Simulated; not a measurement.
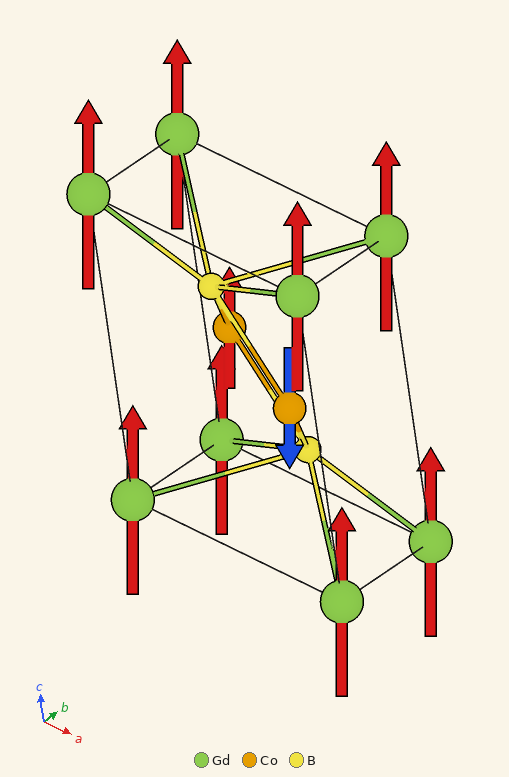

Crystal structure, ball-and-stick style, seen slightly off an axis. The cell (the run's own, in a reduced setting) is outlined; an atom on or near a face, edge or corner is repeated at each equivalent position. Arrows are the site magnetic moments above 0.25 μB (those induced on non-metal atoms are left out); longer means larger, and red and blue are up and down (without spin-orbit coupling the axis itself is arbitrary).

This is the lowest state found for GdCo₂B₂. Method used: DFT, PAW plane waves, r2SCAN. It ran with wavefunction cutoff 500 eV, k-points about 0.34 Å⁻¹ apart, Fermi-Dirac smearing of 0.1 eV, collinear spins.

Question: Name the magnetic order and give the moments.

Answer: Ferrimagnetic (within this cell). Site moments: 1 Gd +7.0 μB, 1 Co +0.8 μB and 1 Co −0.8 μB. The net spin moment of the whole cell is 7.2 μB.

About the cell: it is a structure as deposited in the Crystallography Open Database, scaled to 104.6 % of the listed volume, and it is unrelaxed. It was run through an electronic-structure code as a DFT input.

At this level of theory the cell isn't at rest (stretched, at -23 GPa and force components up to 2.1 eV/Å), so its distances can differ from those at equilibrium, the more so the softer the solid, and its magnetic state may change on relaxation.

The run behind this (5 atoms in its input) took 7.7 min on one thread (processor not recorded). The command was `dft run input.yaml --threads 1 --pin off --max-ram 2560MiB --backend cpu --events-out ev --progress --plain --runs-dir out`. The program was a development build.
